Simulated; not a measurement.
AlCo: several calculations on one system

Part 1: Relaxation

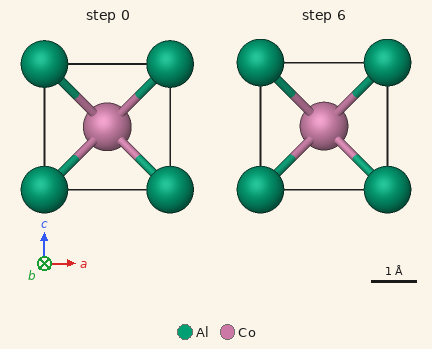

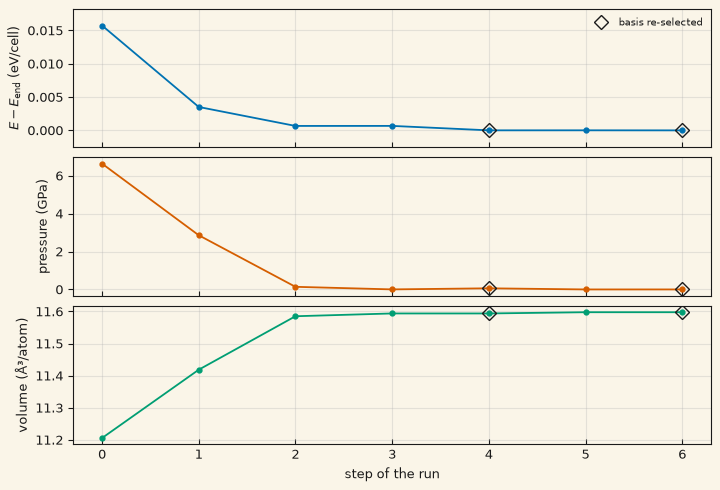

First and last geometry of a relaxation of solid AlCo (set up in Pm-3m), with the history of the run. A ball-and-stick model of the cell of the calculation, seen along the b axis.

Method: DFT PBE, scalar-relativistic, plane waves, PAW. Settings: plane-wave cutoff 420 eV; k-point mesh 14 × 14 × 14; occupations gaussian; smearing width 0.1 eV; collinear spin; cell and atoms relaxed; force threshold 0.005 eV/Å; at most 80 steps.

### Read the history and describe the run.

It converged. No atom moves by more than 0.005 Å relative to the cell. Cell: a = b = c 2.819 → 2.852 Å (+1.2 %). Volume +3.5 %. Some distances before and after: Al–Co 2.442 → 2.470 Å. The space group stays Pm-3m (No. 221). Over 4 accepted moves (6 points after the start) the energy falls by 15.7 meV per cell of the calculation. All forces vanish by symmetry, so only the cell relaxes. The pressure goes from 6.64 to 0.00 GPa. The SCF was repeated twice at an unchanged geometry on a basis and grid sized afresh for the cell, which shifted the energy by 0.7 meV per cell of the calculation at most. The program noted that the starting moments weren't kept. Cost: 48 s on 1 thread of Arm Neoverse V1 (shared host), peak memory 0.36 GiB.

Part 2: Scan

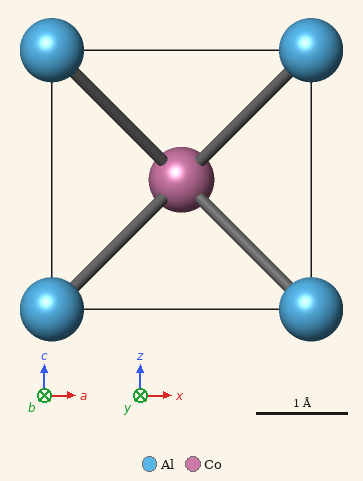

Energy scan for solid AlCo (Pm-3m), in which the ratio of the cell's length along z to its lengths across, counted as 1 for the reference, is changed at fixed volume (a tetragonal or Bain path), with the atoms kept at their fractional coordinates. x, y and z are the Cartesian axes of the input. The picture shows the reference cell. Style: ball-and-stick. Shown: the cell of the calculation, along the b axis.

The calculation used an electronic-structure code, DFT PBE, scalar-relativistic, plane waves, PAW. (plane-wave cutoff 420 eV; k-point mesh 24 × 24 × 24; occupations gaussian; smearing width 0.15 eV; no spin polarisation). Energies (free energies at the smearing named) are counted from the relaxed crystal.

```xyz
2
Lattice="2.8519 0.0000 0.0000 0.0000 2.8519 0.0000 0.0000 0.0000 2.8519" Properties=species:S:1:pos:R:3 pbc="T T T"
Al    2.8519    0.0000    0.0000
Co    1.4260    1.4260    1.4260
```

> Give the energy at each point (the relative ratio: 0.650, 0.707, 0.780, 0.850, 0.920, 0.960, 1.000, 1.050, 1.100, 1.200, 1.300, 1.414, 1.500).

```
axial ratio over its reference value  energy change (meV/atom)
                               0.650                      1141
                               0.707                       710
                               0.780                       349
                               0.850                       139
                               0.920                        33
                               0.960                         7
                               1.000                         0
                               1.050                         8
                               1.100                        26
                               1.200                        84
                               1.300                       154
                               1.414                       251
                               1.500                       345
```

The lowest computed point lies at the relative ratio 1.00 (0 meV/atom). The end points stand at 1141 meV/atom (0.65) and 345 meV/atom (1.50). The distortion takes the space group from Pm-3m to P4/mmm. At the relative ratio 1.50 the cell of the drawing goes a 2.852 → 2.491 Å, b 2.852 → 2.491 Å, c 2.852 → 3.737 Å.

As a plot:

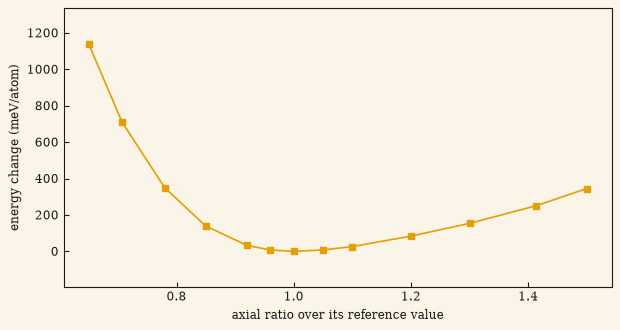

Part 3: Scan

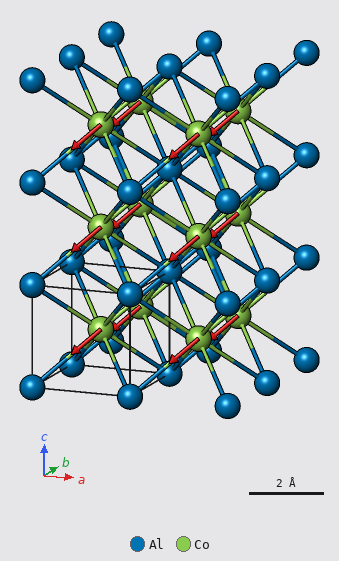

Energy scan for crystalline AlCo (Pm-3m), in which the whole Co sublattice is shifted rigidly, towards the nearest copy of atom 1 (Al) at 2.470 Å, all else fixed. The picture shows the reference cell. The red arrows give the direction of positive displacement. A ball-and-stick model of the cell of the calculation, repeated 2 × 2 × 3 with one cell outlined, seen slightly off an axis.

Level of theory: DFT PBE, scalar-relativistic, plane waves, PAW. Set-up: plane-wave cutoff 420 eV; k-point mesh 22 × 22 × 22; occupations gaussian; smearing width 0.15 eV; no spin polarisation. Energies (free energies at the smearing named) are counted from the relaxed crystal.

```
Al Co
1.0
     2.85190    0.00000    0.00000
     0.00000    2.85190    0.00000
     0.00000    0.00000    2.85190
Al Co
1 1
Cartesian
  2.8519 0.0000 0.0000
  1.4260 1.4260 1.4260
```

Q: Predict the energy profile (the displacement: −0.1000, −0.0750, −0.0500, −0.0250, 0.0000, 0.0250, 0.0375, 0.0500, 0.0625, 0.0750, 0.0875, 0.1000 Å).

A:
| displacement (Å) | ΔE (meV/cell) |
| --- | --- |
| −0.1000 | 36.6 |
| −0.0750 | 20.5 |
| −0.0500 | 9.1 |
| −0.0250 | 2.3 |
| 0.0000 | 0.0 |
| 0.0250 | 2.3 |
| 0.0375 | 5.1 |
| 0.0500 | 9.1 |
| 0.0625 | 14.2 |
| 0.0750 | 20.5 |
| 0.0875 | 28.0 |
| 0.1000 | 36.6 |

Points that are alike by symmetry were computed once.

The lowest computed point lies at the displacement 0.00 Å (0.0 meV/cell). At the ends of the scan the energy is 36.6 meV/cell (−0.10 Å) and 36.6 meV/cell (0.10 Å). A fit over the points gives a curvature at zero of about 7.3 eV/Å² per cell. The well is symmetric. At the highest point the shortest interatomic distance is 2.37 Å, against 2.47 Å in the reference. The distortion takes the space group from Pm-3m to R3m.

As a plot (hollow markers are points alike by symmetry):

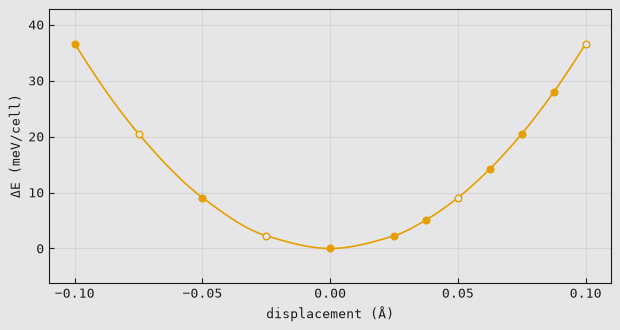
